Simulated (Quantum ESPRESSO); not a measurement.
# Relaxation of cell and atoms, with input and output: ScS (part 3 of 4)

Continued. System: ScS (Fm-3m, 2 atoms in the cell). Method: Kohn-Sham DFT of a periodic cell, PBE with D3(BJ), PseudoDojo 0.4.1 SR PBE standard, no spin polarisation (Quantum ESPRESSO 7.5); cutoff 1061.24 eV, 9×9×9 k-mesh, fermi-dirac of 0.05 eV. The structure derives from an entry of the Crystallography Open Database.

Geometry of the input (Å; fractional positions):
```
0.0000  2.5830  2.5830
2.5830  0.0000  2.5830
2.5830  2.5830  0.0000
Sc 0.5000  0.5000  0.5000
S  0.0000  0.0000  0.0000
```

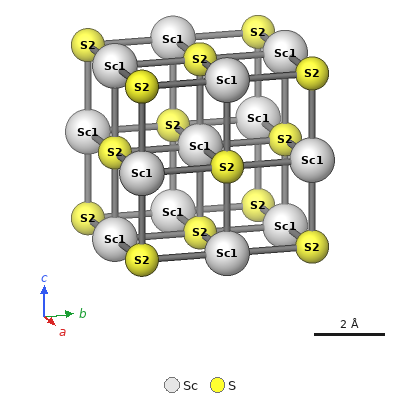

Figure 1. The structure (ball-and-stick view of the cell 4 times as large as that of the calculation, set on its symmetry axes, seen slightly off an axis; atoms are numbered from 1 in the order of the input). An atom can appear more than once, as a periodic image.

**What the program printed, continued**
```
          k =-0.0787-0.5512 0.7086 (  2723 PWs)   bands (ev):

   -37.6790 -16.4583 -16.3830 -16.3737  -1.8251   6.2167   7.7381   7.8149
    11.3562  14.0721  14.7114  14.9322  15.4422  16.9241  20.9084

          k = 0.0000-0.4724 0.6299 (  2699 PWs)   bands (ev):

   -37.6786 -16.4437 -16.4099 -16.3698  -1.7304   6.4492   6.9183   7.6501
    12.2047  14.3593  14.6093  14.9077  15.0983  18.0432  20.4534

          k =-0.0787-0.3937 0.7086 (  2706 PWs)   bands (ev):

   -37.6788 -16.4368 -16.4114 -16.3742  -1.6977   6.4436   6.9585   7.3071
    13.0185  13.7711  14.5837  14.9230  15.1887  19.2993  19.7915

     the Fermi energy is    12.5860 ev

!    total energy              =    -119.20204189 Ry
     estimated scf accuracy    <          1.7E-13 Ry
     smearing contrib. (-TS)   =      -0.00061943 Ry
     internal energy E=F+TS    =    -119.20142245 Ry

     The total energy is F=E-TS. E is the sum of the following terms:
     one-electron contribution =     -29.21485671 Ry
     hartree contribution      =      21.54006605 Ry
     xc contribution           =     -22.80335718 Ry
     ewald contribution        =     -88.66083733 Ry
     DFT-D3 Dispersion         =      -0.06243728 Ry

     convergence has been achieved in   7 iterations

     Forces acting on atoms (cartesian axes, Ry/au):

     atom    1 type  1   force =    -0.00000000    0.00000000    0.00000000
     atom    2 type  2   force =    -0.00000000    0.00000000    0.00000000

     Total force =     0.000000     Total SCF correction =     0.000000

     Computing stress (Cartesian axis) and pressure

          total   stress  (Ry/bohr**3)                   (kbar)     P=        0.03
   0.00000019  -0.00000000  -0.00000000            0.03       -0.00       -0.00
  -0.00000000   0.00000019  -0.00000000           -0.00        0.03       -0.00
  -0.00000000  -0.00000000   0.00000019           -0.00       -0.00        0.03

     Energy error            =      7.4E-06 Ry
     Gradient error          =      9.3E-32 Ry/Bohr
     Cell gradient error     =      2.7E-02 kbar

     bfgs converged in   3 scf cycles and   2 bfgs steps
     (criteria: energy <  1.0E-05 Ry, force <  4.0E-04 Ry/Bohr, cell <  3.0E-01 kbar)

     End of BFGS Geometry Optimization

     Final enthalpy           =    -119.2020418852 Ry

     File ./tmp/pwscf.bfgs deleted, as requested
Begin final coordinates
     new unit-cell volume =    231.09212 a.u.^3 (    34.24432 Ang^3 )
     density =      3.73457 g/cm^3

CELL_PARAMETERS (alat=  6.90300632)
   0.000000000   0.705580837   0.705580837
   0.705580837   0.000000000   0.705580837
   0.705580837   0.705580837  -0.000000000

ATOMIC_POSITIONS (alat)
Sc               0.7055808369        0.7055808369        0.7055808369
S                0.0000000000        0.0000000000        0.0000000000
End final coordinates

     Final scf calculation at the relaxed structure.
     The G-vectors are recalculated for the final unit cell
     Results may differ from those at the preceding step.

     G-vector sticks info
     --------------------
     sticks:   dense  smooth     PW     G-vecs:    dense   smooth      PW
     Sum        1027    1027    301                21595    21595    3479

     Using Slab Decomposition

     bravais-lattice index     =            0
     lattice parameter (alat)  =       6.9030  a.u.
     unit-cell volume          =     231.0921 (a.u.)^3
     number of atoms/cell      =            2
     number of atomic types    =            2
     number of electrons       =        17.00
     number of Kohn-Sham states=           15
     kinetic-energy cutoff     =      78.0000  Ry
     charge density cutoff     =     312.0000  Ry
     scf convergence threshold =      4.0E-12
     mixing beta               =       0.5000
     number of iterations used =            8  plain     mixing
     press convergence thresh. =      3.0E-01
     Exchange-correlation= PBE
                           (   1   4   3   4   0   0   0)

     celldm(1)=   6.903006  celldm(2)=   0.000000  celldm(3)=   0.000000
     celldm(4)=   0.000000  celldm(5)=   0.000000  celldm(6)=   0.000000

     crystal axes: (cart. coord. in units of alat)
               a(1) = (   0.000000   0.705581   0.705581 )
               a(2) = (   0.705581   0.000000   0.705581 )
               a(3) = (   0.705581   0.705581  -0.000000 )

     reciprocal axes: (cart. coord. in units 2 pi/alat)
               b(1) = ( -0.708636  0.708636  0.708636 )
               b(2) = (  0.708636 -0.708636  0.708636 )
               b(3) = (  0.708636  0.708636 -0.708636 )

     PseudoPot. # 1 for Sc read from file:
     Sc.upf
     Pseudo is Norm-conserving + core correction, Zval = 11.0
     Generated using ONCVPSP code by D. R. Hamann
     Using radial grid of 1662 points,  6 beta functions with:
                l(1) =   0
                l(2) =   0
                l(3) =   1
                l(4) =   1
                l(5) =   2
                l(6) =   2

     PseudoPot. # 2 for S  read from file:
     S.upf
     Pseudo is Norm-conserving + core correction, Zval =  6.0
     Generated using ONCVPSP code by D. R. Hamann
     Using radial grid of 1146 points,  6 beta functions with:
                l(1) =   0
                l(2) =   0
                l(3) =   1
                l(4) =   1
                l(5) =   2
                l(6) =   2

     atomic species   valence    mass     pseudopotential
     Sc               11.00    44.95590     Sc( 1.00)
     S                 6.00    32.06000     S ( 1.00)

     48 Sym. Ops., with inversion, found

   Cartesian axes

     site n.     atom                  positions (alat units)
         1        Sc     tau(   1) = (   0.7055808   0.7055808   0.7055808  )
         2        S      tau(   2) = (   0.0000000   0.0000000   0.0000000  )

     --------------------------------------------
     DFT-D3 Dispersion Correction (3-body terms):
     --------------------------------------------
       Reference C6 values for interpolation:

         atom   Coordination number   C6
         S          0.000           268.01
         S          0.995           261.99
         S          1.990           251.62
         Sc         0.000          3044.94
         Sc         1.863           649.01
         Sc         2.900           627.97

       Values used:

         atom   Coordination number  R0_AB[au]  C6      C8
         Sc        10.706            3.676    627.97  82273.04
         S          6.119            3.128    251.62  12327.25

         Molecular C6 ( Ry / a.u.^6 ) =      1660.66

     number of k points=    35  Fermi-Dirac smearing, width (Ry)=  0.0037
                       cart. coord. in units 2pi/alat
        k(    1) = (   0.0000000   0.0000000   0.0000000), wk =   0.0027435
        k(    2) = (   0.0787373   0.0787373  -0.0787373), wk =   0.0219479
        k(    3) = (   0.1574747   0.1574747  -0.1574747), wk =   0.0219479
        k(    4) = (   0.2362120   0.2362120  -0.2362120), wk =   0.0219479
        k(    5) = (   0.3149493   0.3149493  -0.3149493), wk =   0.0219479
        k(    6) = (   0.1574747  -0.0000000   0.0000000), wk =   0.0164609
        k(    7) = (   0.2362120   0.0787373  -0.0787373), wk =   0.0658436
        k(    8) = (   0.3149493   0.1574747  -0.1574747), wk =   0.0658436
        k(    9) = (   0.3936867   0.2362120  -0.2362120), wk =   0.0658436
        k(   10) = (  -0.2362120  -0.3936867   0.3936867), wk =   0.0658436
        k(   11) = (  -0.1574747  -0.3149493   0.3149493), wk =   0.0658436
        k(   12) = (  -0.0787373  -0.2362120   0.2362120), wk =   0.0658436
        k(   13) = (  -0.0000000  -0.1574747   0.1574747), wk =   0.0329218
        k(   14) = (   0.3149493  -0.0000000   0.0000000), wk =   0.0164609
        k(   15) = (   0.3936867   0.0787373  -0.0787373), wk =   0.0658436
        k(   16) = (   0.4724240   0.1574747  -0.1574747), wk =   0.0658436
        k(   17) = (  -0.1574747  -0.4724240   0.4724240), wk =   0.0658436
        k(   18) = (  -0.0787373  -0.3936867   0.3936867), wk =   0.0658436
        k(   19) = (   0.0000000  -0.3149493   0.3149493), wk =   0.0329218
        k(   20) = (   0.4724240  -0.0000000   0.0000000), wk =   0.0164609
        k(   21) = (   0.5511614   0.0787373  -0.0787373), wk =   0.0658436
        k(   22) = (  -0.0787373  -0.5511614   0.5511614), wk =   0.0658436
        k(   23) = (  -0.0000000  -0.4724240   0.4724240), wk =   0.0329218
        k(   24) = (   0.6298987  -0.0000000   0.0000000), wk =   0.0164609
        k(   25) = (   0.0000000  -0.6298987   0.6298987), wk =   0.0329218
        k(   26) = (   0.3149493   0.1574747   0.0000000), wk =   0.0658436
        k(   27) = (   0.3936867   0.2362120  -0.0787373), wk =   0.1316872
        k(   28) = (  -0.2362120  -0.3936867   0.5511614), wk =   0.1316872
        k(   29) = (   0.4724240   0.1574747   0.0000000), wk =   0.0658436
        k(   30) = (  -0.1574747  -0.4724240   0.6298987), wk =   0.1316872
        k(   31) = (  -0.0787373  -0.3936867   0.5511614), wk =   0.1316872
        k(   32) = (   0.0000000  -0.3149493   0.4724240), wk =   0.0658436
        k(   33) = (  -0.0787373  -0.5511614   0.7086360), wk =   0.0658436
        k(   34) = (   0.0000000  -0.4724240   0.6298987), wk =   0.0658436
        k(   35) = (  -0.0787373  -0.3936867   0.7086360), wk =   0.0658436

     Dense  grid:    21595 G-vectors     FFT dimensions: (  40,  40,  40)

     Initial potential from superposition of free atoms

     starting charge      16.9973, renormalised to      17.0000
     Starting wfcs are   14 randomized atomic wfcs +    1 random wfcs

     Self-consistent Calculation

     iteration #  1     ecut=    78.00 Ry     beta= 0.50
     Davidson diagonalization with overlap
     c_bands:  1 eigenvalues not converged
     c_bands:  1 eigenvalues not converged
     c_bands:  1 eigenvalues not converged
     c_bands:  1 eigenvalues not converged
     ethr =  1.00E-06,  avg # of iterations = 15.8

     total energy              =    -119.18802503 Ry
     estimated scf accuracy    <       0.04709586 Ry

     iteration #  2     ecut=    78.00 Ry     beta= 0.50
     Davidson diagonalization with overlap
     ethr =  2.77E-04,  avg # of iterations =  2.4

     total energy              =    -119.20034127 Ry
     estimated scf accuracy    <       0.00836466 Ry

     iteration #  3     ecut=    78.00 Ry     beta= 0.50
     Davidson diagonalization with overlap
     ethr =  4.92E-05,  avg # of iterations =  1.8

     total energy              =    -119.20200028 Ry
     estimated scf accuracy    <       0.00062659 Ry

     iteration #  4     ecut=    78.00 Ry     beta= 0.50
     Davidson diagonalization with overlap
     ethr =  3.69E-06,  avg # of iterations =  2.7

     total energy              =    -119.20202824 Ry
     estimated scf accuracy    <       0.00002901 Ry

     iteration #  5     ecut=    78.00 Ry     beta= 0.50
     Davidson diagonalization with overlap
     ethr =  1.71E-07,  avg # of iterations =  2.7

     total energy              =    -119.20203767 Ry
     estimated scf accuracy    <       0.00000623 Ry

     iteration #  6     ecut=    78.00 Ry     beta= 0.50
     Davidson diagonalization with overlap
     ethr =  3.67E-08,  avg # of iterations =  2.3

     total energy              =    -119.20203930 Ry
     estimated scf accuracy    <       0.00000023 Ry

     iteration #  7     ecut=    78.00 Ry     beta= 0.50
     Davidson diagonalization with overlap
     ethr =  1.34E-09,  avg # of iterations =  2.3

     total energy              =    -119.20203936 Ry
     estimated scf accuracy    <          2.4E-09 Ry

     iteration #  8     ecut=    78.00 Ry     beta= 0.50
     Davidson diagonalization with overlap
     ethr =  1.40E-11,  avg # of iterations =  3.7

     total energy              =    -119.20203936 Ry
     estimated scf accuracy    <          4.9E-10 Ry

     iteration #  9     ecut=    78.00 Ry     beta= 0.50
     Davidson diagonalization with overlap
     ethr =  2.86E-12,  avg # of iterations =  2.7

     total energy              =    -119.20203936 Ry
     estimated scf accuracy    <          1.5E-10 Ry

     iteration # 10     ecut=    78.00 Ry     beta= 0.50
     Davidson diagonalization with overlap
     ethr =  8.66E-13,  avg # of iterations =  1.7

     End of self-consistent calculation

          k = 0.0000 0.0000 0.0000 (  2733 PWs)   bands (ev):

   -37.7022 -16.3100 -16.3100 -16.3100  -3.0535   9.5899   9.5899   9.5899
    12.2662  12.2662  12.2662  12.7773  12.7773  15.3101  21.2605

          k = 0.0787 0.0787-0.0787 (  2698 PWs)   bands (ev):

   -37.7001 -16.3345 -16.3121 -16.3121  -2.9132   8.7718   9.1774   9.1774
    12.4822  12.4822  12.5008  13.3457  13.3457  15.9588  21.0325

          k = 0.1575 0.1575-0.1575 (  2689 PWs)   bands (ev):

   -37.6947 -16.3957 -16.3175 -16.3175  -2.5319   7.2846   8.4628   8.4628
    12.8462  12.9913  12.9913  14.5984  14.5984  17.0619  20.4367

          k = 0.2362 0.2362-0.2362 (  2695 PWs)   bands (ev):

   -37.6886 -16.4640 -16.3236 -16.3236  -2.0366   5.9377   7.8874   7.8874
    13.3746  13.6898  13.6898  15.9567  15.9567  16.7149  20.1903

          k = 0.3149 0.3149-0.3149 (  2683 PWs)   bands (ev):

   -37.6847 -16.5079 -16.3276 -16.3276  -1.6595   5.1199   7.5806   7.5806
    14.2242  14.2894  14.2894  15.4486  17.0497  17.0497  18.8942

          k = 0.1575-0.0000 0.0000 (  2701 PWs)   bands (ev):

   -37.6994 -16.3330 -16.3174 -16.3174  -2.8727   8.3906   9.2510   9.2510
    11.9745  12.8713  12.9026  12.9026  13.6442  16.3243  21.1727

          k = 0.2362 0.0787-0.0787 (  2700 PWs)   bands (ev):

   -37.6951 -16.3777 -16.3252 -16.3214  -2.5895   7.3984   8.6138   8.7691
    12.0339  13.1329  13.3972  13.8041  14.5274  17.4992  20.6661

          k = 0.3149 0.1575-0.1575 (  2701 PWs)   bands (ev):

   -37.6893 -16.4404 -16.3319 -16.3283  -2.1558   6.3042   7.8835   8.1738
    12.5025  13.7783  13.9390  14.8852  15.7568  17.6558  20.1152

          k = 0.3937 0.2362-0.2362 (  2691 PWs)   bands (ev):

   -37.6846 -16.4895 -16.3372 -16.3343  -1.7534   5.4472   7.4769   7.7407
    13.2331  14.3661  14.5223  15.9116  15.9170  17.4143  18.9081

          k =-0.2362-0.3937 0.3937 (  2695 PWs)   bands (ev):

   -37.6833 -16.5032 -16.3437 -16.3314  -1.6212   5.1904   7.4127   7.5676
    13.9801  14.3136  14.4576  15.6745  16.6758  16.9405  19.0779

          k =-0.1575-0.3149 0.3149 (  2684 PWs)   bands (ev):

   -37.6859 -16.4759 -16.3443 -16.3244  -1.8583   5.6675   7.6667   7.6809
    13.5039  13.7173  14.4355  15.3886  16.5235  17.0406  19.7679

          k =-0.0787-0.2362 0.2362 (  2687 PWs)   bands (ev):

   -37.6913 -16.4205 -16.3379 -16.3167  -2.2956   6.6775   8.0630   8.2000
    13.0388  13.0468  13.7571  14.3168  15.8767  17.3773  20.2463

          k =-0.0000-0.1575 0.1575 (  2701 PWs)   bands (ev):

   -37.6969 -16.3643 -16.3253 -16.3118  -2.6987   7.8613   8.6356   8.8668
    12.5822  12.7347  13.0394  13.4508  14.4796  16.8357  20.6972

          k = 0.3149-0.0000 0.0000 (  2694 PWs)   bands (ev):

   -37.6923 -16.3861 -16.3363 -16.3363  -2.4507   6.8934   8.7593   8.7593
    11.3390  13.1188  14.0647  14.0647  14.5097  18.7913  20.5184

          k = 0.3937 0.0787-0.0787 (  2687 PWs)   bands (ev):

   -37.6876 -16.4255 -16.3464 -16.3454  -2.1668   6.3468   8.1772   8.4200
    11.4485  13.5583  14.4577  14.6053  15.2703  18.8588  19.3792

          k = 0.4724 0.1575-0.1575 (  2689 PWs)   bands (ev):

   -37.6832 -16.4625 -16.3617 -16.3484  -1.8519   5.9227   7.4308   8.0006
    12.1000  14.3584  14.7353  14.9848  15.8783  17.9986  18.7484

          k =-0.1575-0.4724 0.4724 (  2681 PWs)   bands (ev):

   -37.6812 -16.4772 -16.3781 -16.3439  -1.6606   5.6764   7.0672   7.7037
    13.0337  14.4552  14.5175  15.6422  15.8576  17.4623  19.2125

          k =-0.0787-0.3937 0.3937 (  2696 PWs)   bands (ev):

   -37.6825 -16.4669 -16.3840 -16.3339  -1.7095   5.7267   7.1654   7.6147
    13.9491  13.9522  14.1784  14.8970  16.9336  17.1274  19.5626

          k = 0.0000-0.3149 0.3149 (  2690 PWs)   bands (ev):

   -37.6865 -16.4445 -16.3683 -16.3232  -1.9709   6.0991   7.6243   7.7476
    13.4032  13.7217  13.9897  14.6079  17.0064  17.1327  19.6823

          k = 0.4724-0.0000 0.0000 (  2690 PWs)   bands (ev):

   -37.6843 -16.4378 -16.3577 -16.3577  -2.0716   6.1745   8.4612   8.4612
    10.7384  13.4189  14.8048  14.8048  15.2680  17.5122  21.1790

          k = 0.5512 0.0787-0.0787 (  2704 PWs)   bands (ev):

   -37.6810 -16.4559 -16.3730 -16.3632  -1.9117   6.1108   7.9029   8.2534
    11.0181  13.8521  14.8803  14.8846  15.6915  16.7059  20.5837

          k =-0.0787-0.5512 0.5512 (  2676 PWs)   bands (ev):

   -37.6793 -16.4542 -16.4021 -16.3592  -1.7533   6.2397   7.0054   7.9496
    11.8640  14.6334  14.7676  14.8213  15.3491  17.3980  20.0183

          k =-0.0000-0.4724 0.4724 (  2662 PWs)   bands (ev):

   -37.6798 -16.4409 -16.4242 -16.3477  -1.6696   6.1480   6.6790   7.7104
    12.9580  14.3265  14.5979  14.8243  15.8936  17.9380  19.8652

          k = 0.6299-0.0000 0.0000 (  2702 PWs)   bands (ev):

   -37.6792 -16.4669 -16.3718 -16.3718  -1.9112   6.1315   8.3477   8.3477
    10.3948  13.6271  14.9346  14.9346  15.5392  16.0123  21.1974

          k = 0.0000-0.6299 0.6299 (  2682 PWs)   bands (ev):

   -37.6785 -16.4647 -16.3848 -16.3702  -1.8509   6.2119   7.7896   8.2129
    10.8640  13.9685  14.8657  14.9076  15.3034  16.4388  20.9772

          k = 0.3149 0.1575 0.0000 (  2683 PWs)   bands (ev):

   -37.6906 -16.4115 -16.3453 -16.3248  -2.2987   6.6692   8.2213   8.2943
    12.1193  13.5081  13.9194  14.2086  15.4481  18.2776  20.2216

          k = 0.3937 0.2362-0.0787 (  2695 PWs)   bands (ev):

   -37.6855 -16.4532 -16.3608 -16.3323  -1.9369   6.0019   7.6080   7.8602
    12.6324  14.0364  14.4728  14.7540  16.2257  18.0230  19.2396

          k =-0.2362-0.3937 0.5512 (  2685 PWs)   bands (ev):

   -37.6822 -16.4815 -16.3667 -16.3399  -1.6769   5.5685   7.2393   7.6266
    13.3488  14.2081  14.5783  15.4782  16.1676  17.4689  19.2393

          k = 0.4724 0.1575 0.0000 (  2690 PWs)   bands (ev):

   -37.6836 -16.4460 -16.3681 -16.3509  -1.9557   6.1116   7.9114   7.9846
    11.6276  13.8631  14.7548  14.7657  15.7845  17.8055  19.6514

          k =-0.1575-0.4724 0.6299 (  2686 PWs)   bands (ev):

   -37.6805 -16.4568 -16.3878 -16.3581  -1.7577   6.0667   7.2200   7.7227
    12.3194  14.4090  14.5461  14.8958  15.7529  18.0018  19.3720

          k =-0.0787-0.3937 0.5512 (  2678 PWs)   bands (ev):

   -37.6798 -16.4538 -16.4045 -16.3546  -1.6696   6.0664   6.8728   7.5795
    13.2201  13.8357  14.7340  15.1037  15.5418  18.3663  19.6684

          k = 0.0000-0.3149 0.4724 (  2686 PWs)   bands (ev):

   -37.6818 -16.4534 -16.3944 -16.3429  -1.7412   5.9455   7.1706   7.5934
    13.2019  14.1661  14.4410  14.6316  16.3203  18.1950  19.5616

          k =-0.0787-0.5512 0.7086 (  2684 PWs)   bands (ev):

   -37.6791 -16.4583 -16.3830 -16.3737  -1.8251   6.2167   7.7381   7.8149
    11.3562  14.0721  14.7115  14.9323  15.4422  16.9241  20.9100

          k = 0.0000-0.4724 0.6299 (  2676 PWs)   bands (ev):

   -37.6786 -16.4437 -16.4099 -16.3698  -1.7304   6.4492   6.9183   7.6501
    12.2047  14.3593  14.6093  14.9077  15.0983  18.0432  20.4554

          k =-0.0787-0.3937 0.7086 (  2687 PWs)   bands (ev):

   -37.6788 -16.4368 -16.4114 -16.3742  -1.6977   6.4436   6.9585   7.3071
    13.0185  13.7711  14.5837  14.9230  15.1887  19.2993  19.7914

     the Fermi energy is    12.5860 ev

!    total energy              =    -119.20203936 Ry
     estimated scf accuracy    <          1.2E-12 Ry
     smearing contrib. (-TS)   =      -0.00061943 Ry
     internal energy E=F+TS    =    -119.20141993 Ry

     The total energy is F=E-TS. E is the sum of the following terms:
     one-electron contribution =     -29.21484644 Ry
     hartree contribution      =      21.54006323 Ry
     xc contribution           =     -22.80336211 Ry
     ewald contribution        =     -88.66083733 Ry
     DFT-D3 Dispersion         =      -0.06243728 Ry

     convergence has been achieved in  10 iterations

     Forces acting on atoms (cartesian axes, Ry/au):

     atom    1 type  1   force =     0.00000000   -0.00000000    0.00000000
     atom    2 type  2   force =    -0.00000000   -0.00000000    0.00000000

     Total force =     0.000000     Total SCF correction =     0.000000

     Computing stress (Cartesian axis) and pressure

          total   stress  (Ry/bohr**3)                   (kbar)     P=        0.00
   0.00000003   0.00000000  -0.00000000            0.00        0.00       -0.00
   0.00000000   0.00000003   0.00000000            0.00        0.00        0.00
  -0.00000000   0.00000000   0.00000003           -0.00        0.00        0.00

=------------------------------------------------------------------------------=
   JOB DONE.
=------------------------------------------------------------------------------=
```

Timing: the PBE+D3(BJ) cell relaxation behind this (2 atoms in its input) took 70 s (wall time) on one thread of Arm Neoverse V2. Launch command: `OMP_NUM_THREADS=1 pw.x -in pw.in > pw.out`. The host was shared with other jobs.
